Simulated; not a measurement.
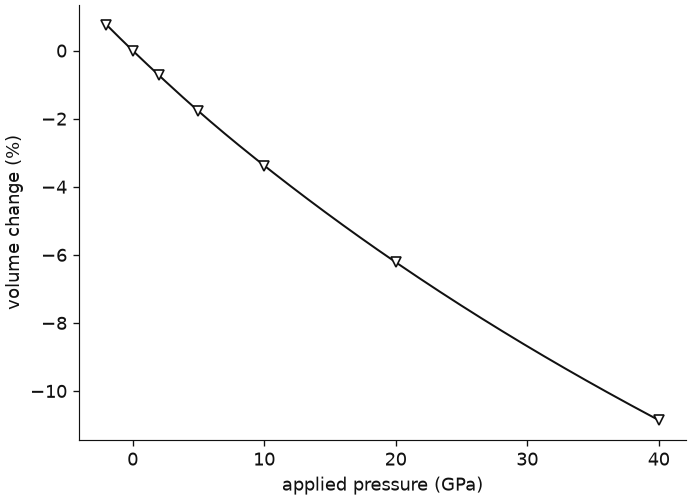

The figure shows the volume change against applied pressure.

Method: volume, enthalpy and cell of a crystal along a series of hydrostatic pressures at zero temperature, keeping its symmetry; changes are against the given cell; the k mesh follows the cell and the gap; plane waves with PAW datasets, Γ-centred k mesh; energies extrapolated to zero smearing. Level: PBE, no spin polarisation.

For which of these solids was it computed?
A. ScBi, Fm-3m (No. 225), 27.4 Å³/atom
B. ZnAg, Pm-3m (No. 221), 16.1 Å³/atom
C. FeN, F-43m (No. 216), 9.4 Å³/atom

Answer. C, FeN: volume change from −10.86 % to 0.76 %. The others give: ScBi, volume change from −28.77 % to 3.81 %; ZnAg, volume change from −30.56 % to 1.15 %.

For FeN, limits of the calculation: no spin polarisation, a magnetic state may lie lower; odd electron count without spin.

For ZnAg, limits of the calculation: far from the equilibrium volume.

Timing: 22 timed runs behind this (inputs of 2 atoms) took 6.1 to 35 s of wall time each (median 16 s), on one thread of Arm Neoverse N1 or Arm Neoverse V1 (where recorded). Some hosts were shared, and the program was a development build.
